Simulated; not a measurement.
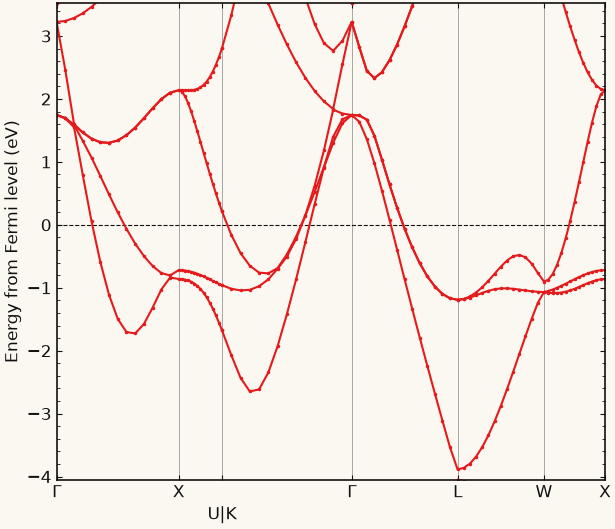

Band structure. Energies are counted from the Fermi level.

Which system does the plot belong to?
A. AlInGa₅B₃N₁₀, space group P1, 20 atoms in the cell; PBE
B. ZrB, space group Fm-3m, 2 atoms in the cell; PBEsol
C. FeGe, space group P2_13 (No. 198), 8 atoms in the cell; PBEsol

Answer. B. A metal: 3 bands cross the Fermi level along this path. Bands cross the Fermi level on Γ–X, K–Γ, Γ–L and W–X, and not on X–U and L–W. At X the nearest levels lie 0.72 eV below and 2.14 eV above the Fermi level. A face-centred cubic lattice: the path Γ–X–U|K–Γ–L–W–X runs through the special points of its Brillouin zone.

Method: DFT PBEsol, scalar-relativistic, plane waves, PAW, no spin polarisation, 14×14×14 k mesh, 420 eV cutoff, Gaussian smearing of 0.1 eV.

Time and hardware: 3 timed runs behind this (inputs of 2 to 20 atoms) took 16 s to 3.7 min of wall time each, on 1 to 4 threads of Arm Neoverse V1 or Arm Neoverse V2. The hosts were shared with other jobs. The program was a development build.
